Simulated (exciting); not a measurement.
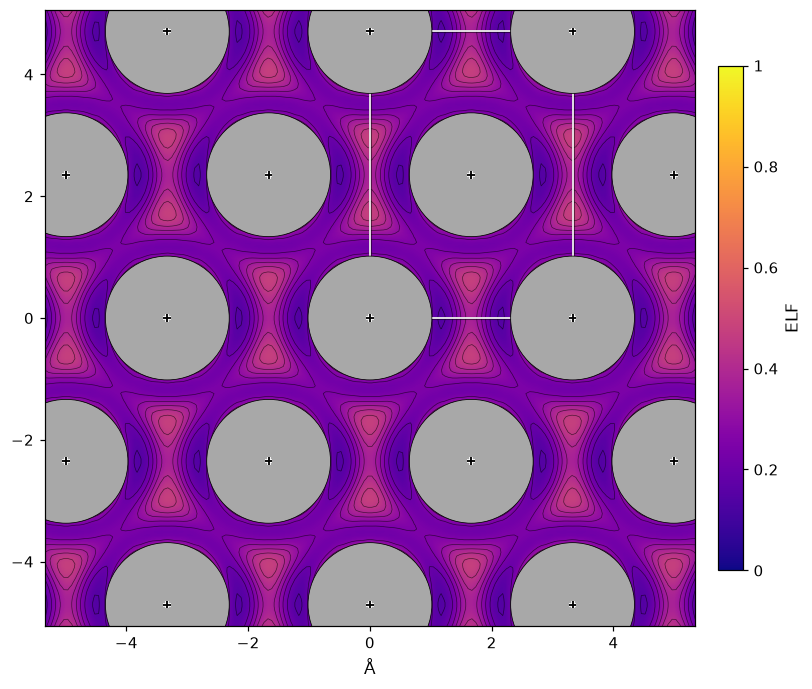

The ELF on a plane through atoms (crosses mark nuclei in the plane; grey discs cover the cores).

Computed with exciting, Kohn-Sham DFT of a periodic cell, PBE, all-electron LAPW+lo, shipped species files.

Candidates:
A. GaP, a = 5.45 Å, b = 5.45 Å, c = 5.45 Å, α = 90.00°, β = 90.00°, γ = 90.00°. Space group F-43m.
B. Cu$_{2}$Se, a = 5.84 Å, b = 5.84 Å, c = 5.84 Å, α = 90.00°, β = 90.00°, γ = 90.00°. Space group F-43m.
C. Nb, a = 3.33 Å, b = 3.33 Å, c = 3.33 Å, α = 90.00°, β = 90.00°, γ = 90.00°. Space group Im-3m.

### Which candidate gave the map?

Candidate C: Nb on the (110) plane of the conventional cell, which holds Nb. Nb–Nb (2.88 Å): the ELF is about 0.25 at the midpoint: no shared electron pair shows on this line.

Time and hardware: 3 timed runs behind this (PBE single point) took 24 s to 7.8 min of wall time each, on one thread of various AMD EPYC and Arm Neoverse processors. Launch command: `OMP_NUM_THREADS=1 exciting_smp`. The hosts were shared with other jobs.
